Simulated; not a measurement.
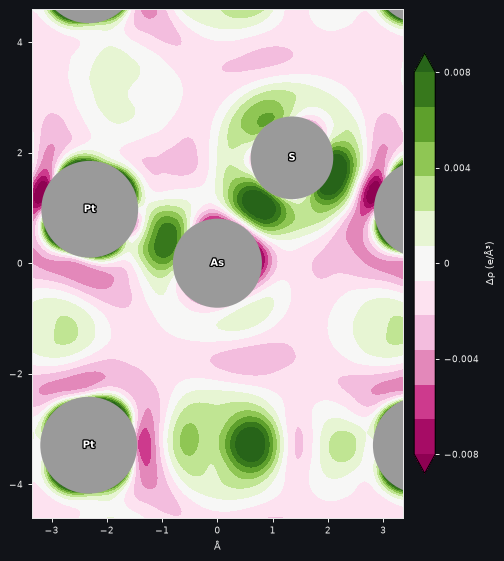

AsPtS: difference of two self-consistent densities at the same geometry, ρ(r2SCAN) − ρ(PBE), on the (110) plane of the conventional cell. Grey discs cover the cores, where the PAW densities can't be compared. Cores are masked to 0.8 Å (As), 0.9 Å (Pt) and 0.7 Å (S).

Space group P2_13. Spin-orbit coupling, left out here, splits and shifts the levels of such heavy elements, by tenths of an eV up to several eV. The cell comes from a database of computed structures, not from a measurement.

Both runs: unnamed code, scalar-relativistic, plane waves and PAW, same cutoff, k-points and PAW files (made with PBE).

> What differs between the two levels of theory?

Against PBE, and outside the masked cores, the largest gain lies at the edge of the masked core of S, and the largest loss, 0.010 e/Å³, lies 1.0 Å from a platinum nucleus and 1.6 Å from a sulfur one.
- Bader charges are As +0.52, Pt −0.08 and S −0.44 e with PBE and As +0.51, Pt −0.03 and S −0.48 e with r2SCAN.
- At this volume the pressure is 0 GPa with PBE and −2 GPa with r2SCAN.

Run times: 73 s (r2SCAN) and 64 s (base cell), on 4 threads of Arm Neoverse N1 (shared host).
